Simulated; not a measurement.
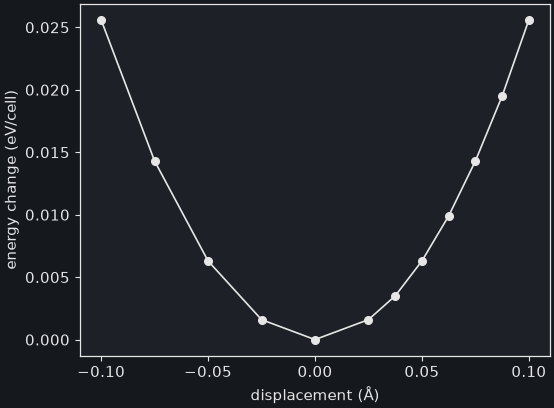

The figure shows the energy change against displacement for Ca₃PbO, space group Pm-3m (No. 221).

The given structure:
```xyz
5
Lattice="4.8470 0.0000 0.0000 0.0000 4.8470 0.0000 0.0000 0.0000 4.8470" Properties=species:S:1:pos:R:3 pbc="T T T"
Ca    0.0000    2.4235    2.4235
Ca    2.4235    0.0000    2.4235
Ca    2.4235    2.4235    0.0000
Pb    0.0000    0.0000    0.0000
O     2.4235    2.4235    2.4235
```

Computed with an electronic-structure code: all atoms of one element of a crystal moved along a line, all else fixed, by plane-wave density functional theory with PAW datasets, free energies less that of the undisturbed cell; scalar-relativistic. Level: PBEsol, no spin polarisation.

- wave cutoff: 420 eV
- k mesh: 10×10×10
- occupations: Gaussian
- smearing width: 0.15 eV
- k shift: (0, 0, 0) (mesh steps)
- start: as given
- moved element: Ca
- direction: (−1, 0, 0) (Cartesian unit vector)

The points at displacement −0.075, −0.025, 0.05 and 0.1 follow from computed ones by symmetry.

> Does the undistorted structure sit at the bottom of the curve?

Yes: the energy rises on both sides of the starting structure, which is therefore a minimum along this path.

> What does the calculation give for the harmonic force constant k (E = k x²/2 near the start)?

5.01 eV/Å².

Limits of the calculation: reference crystal is not relaxed.

Cost: 8 of the runs behind this (PBEsol single point; inputs of 5 atoms) needed 9.8 to 51 s of wall time each (median 38 s), on one thread of Arm Neoverse V2. Launch command: `dft run input.yaml --threads 1 --pin off --max-ram 2560MiB --backend cpu --events-out ev --progress --plain --runs-dir out`. The hosts were shared, and the program was a development build.
